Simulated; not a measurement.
The coordinates of a crystal:

```cif
data_structure
_symmetry_space_group_name_H-M 'P 1'
_symmetry_Int_Tables_number 1
_cell_length_a 7.7866
_cell_length_b 7.7866
_cell_length_c 7.7866
_cell_angle_alpha 90.082
_cell_angle_beta 119.953
_cell_angle_gamma 119.953
_cell_volume 334.07
loop_
_atom_site_label
_atom_site_type_symbol
_atom_site_fract_x
_atom_site_fract_y
_atom_site_fract_z
_atom_site_occupancy
Al1 Al 0.60643 0.39356 0.16142 1
Al2 Al 0.10334 0.39620 0.66236 1
Al3 Al 0.14732 0.89424 0.15261 1
Al4 Al 0.57437 0.90421 0.63591 1
Ga1 Ga 0.60302 0.40686 0.65461 1
Ga2 Ga 0.09564 0.41183 0.16222 1
Ga3 Ga 0.10683 0.89825 0.66190 1
Ga4 Ga 0.62719 0.88254 0.16960 1
P1 P 0.85668 0.52362 0.53497 1
P2 P 0.34841 0.50965 0.03741 1
P3 P 0.33310 0.03157 0.51217 1
P4 P 0.82022 0.04433 0.00522 1
P5 P 0.84869 0.53351 0.03023 1
P6 P 0.35125 0.53155 0.53629 1
P7 P 0.39798 0.02312 0.03377 1
P8 P 0.85435 0.02141 0.54079 1
O1 O 0.00000 0.00000 0.00000 1
```

Question: Before looking at a picture, describe the arrangement of atoms.

Answer: The material is Al$_{4}$Ga$_{4}$P$_{8}$O. There is no symmetry operation other than the lattice translations (P1). It has 17 atoms to the cell (4 Al, 4 Ga, 8 P, 1 O). The coordination shell of Ga holds four P in a distorted tetrahedral arrangement at 2.35 to 2.41 Å. Each O atom is coordinated by one Al and one P in a bent arrangement (1.73 Å to Al, 1.62 Å to P). The bonds build a three-dimensional framework.

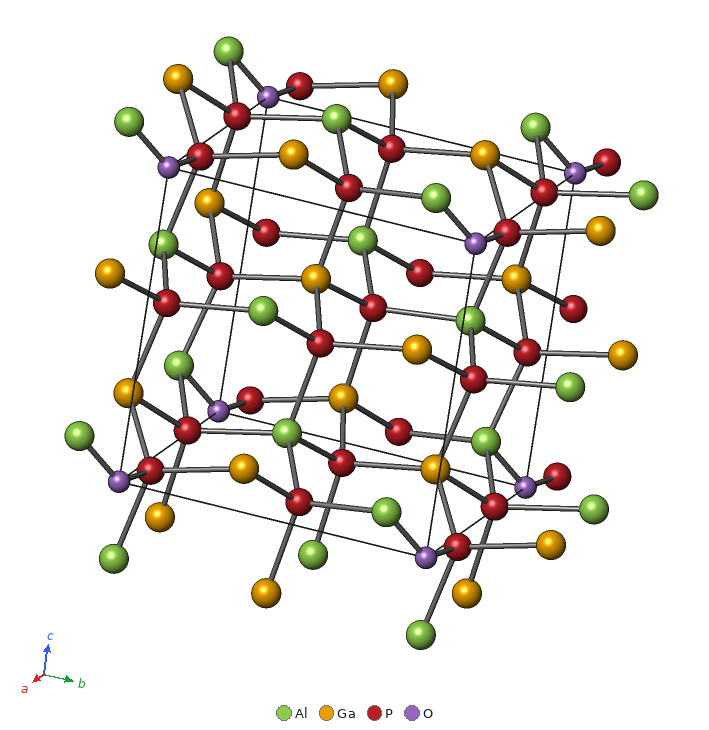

The image is a ball-and-stick drawing of a crystal, viewed slightly off an axis. The edges of the simulation cell are marked. The bonded neighbours beyond the faces are included. Colours: aluminium green, gallium orange, phosphorus red, oxygen purple.

The initial geometry was a structure listed in the Materials Project, repeated into a supercell with a point defect put in. Later steps of the study changed the cell or its atoms. A calculation with the program used it as input.

Time and hardware: a run of the PBE path search behind this (17 atoms in its input) took 7.3 min (wall time) on 4 threads of AMD EPYC 7R43 (Zen 3), with a peak memory of 2 GiB. Command: `dft run input.yaml --threads 4 --pin off --max-ram 8192MiB --backend cpu --events-out ev --progress --plain --runs-dir out`. The host was shared with other jobs. The program was a development build.
